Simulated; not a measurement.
A structure file:

```
CELL_PARAMETERS angstrom
3.08265 0.00000 0.00000
0.00000 3.08265 0.00000
0.00000 0.00000 3.31710
ATOMIC_POSITIONS crystal
Mo 0.00000 0.00000 0.00000
Mo 0.50000 0.50000 0.50000
```

Q: Interpret the file: composition, symmetry and coordination.

A: The element is molybdenum. Its lattice is body-centred tetragonal, its space group I4/mmm (No. 139). The cell holds two atoms. Within bonding distance, the neighbour counts come to Mo 8. Some metal-metal contacts may not be counted.

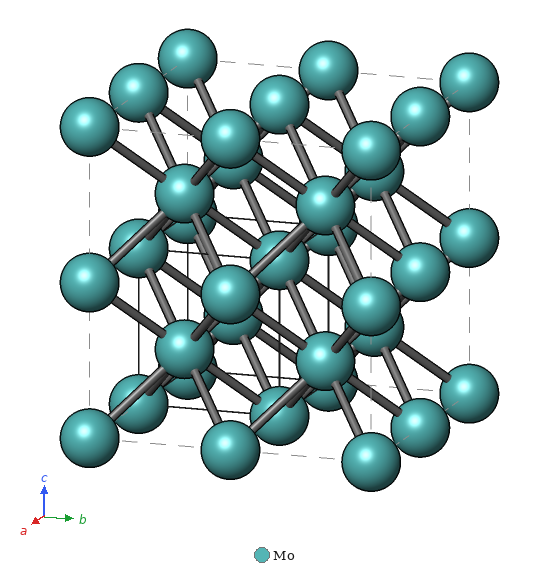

An orthographic ball-and-stick view of the structure, slightly off an axis. One conventional unit cell is drawn solid; the view covers 2×2×2 cells. Colours: molybdenum teal.

Starting structure: a structure listed in the Materials Project. It was relaxed with DFT PBEsol, scalar-relativistic, plane waves, PAW under a constraint or pressure on the cell, so some stress remains.

At this level of theory the cell isn't at rest (stretched, at -7 GPa), so its distances can differ from those at equilibrium, the more so the softer the solid.

The PBEsol cell relaxation behind this (2 atoms in its input) took 63 s of wall time on one thread (processor not recorded). The program was a development build.
